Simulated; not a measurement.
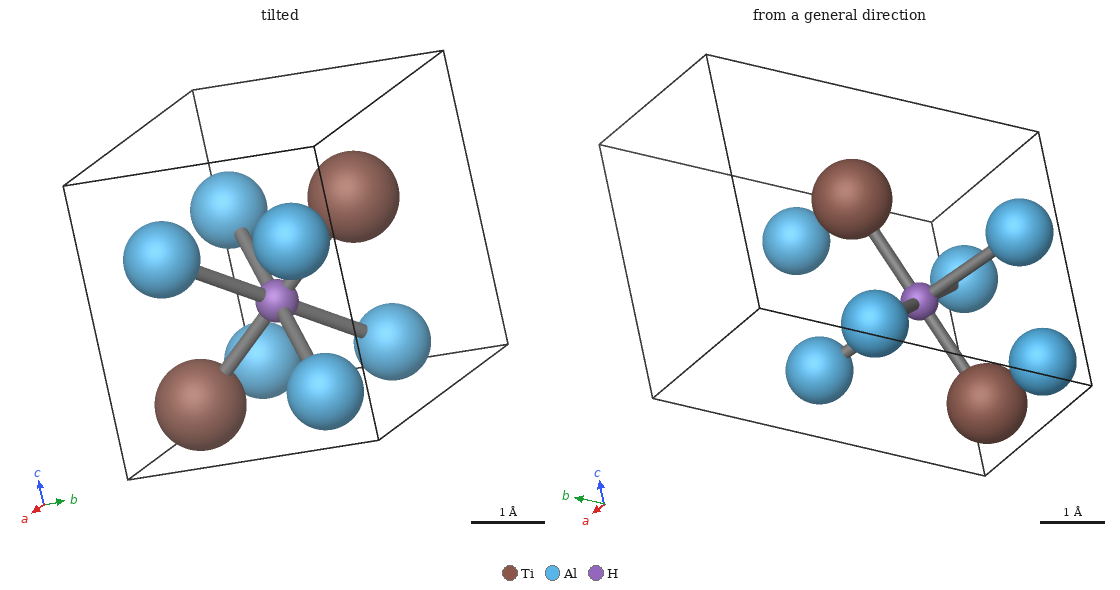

We look at a ball-and-stick model of the crystal slightly off an axis and from a general direction. The supercell is outlined; an atom on or near a face, edge or corner is repeated at each equivalent position. The host is TiAl$_{3}$, in a cell of 8 sites, and the cell is neutral.

**Describe the defect.**

An interstitial hydrogen atom. It is bonded to four Al and two Ti in a distorted octahedral arrangement (about 2.1 Å to Al, 1.9 Å to Ti). Some metal-metal contacts may not be counted.

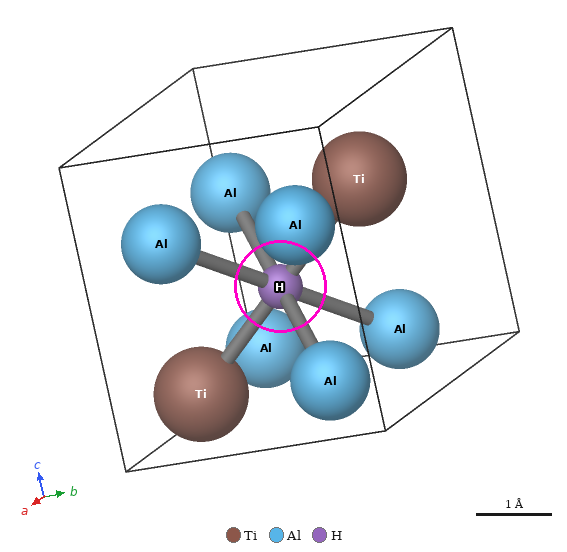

The same cell with a ring at the defect's site.

The atoms were relaxed in the host's cell with DFT PBE, scalar-relativistic, plane waves, PAW.

Cost: the PBE relaxation behind this (9 atoms in its input) needed 7.1 s of wall time on 4 threads of virtual AMD Turin (Zen 5), with a peak memory of 0.56 GiB. The machine was shared with other jobs. The program was a development build.
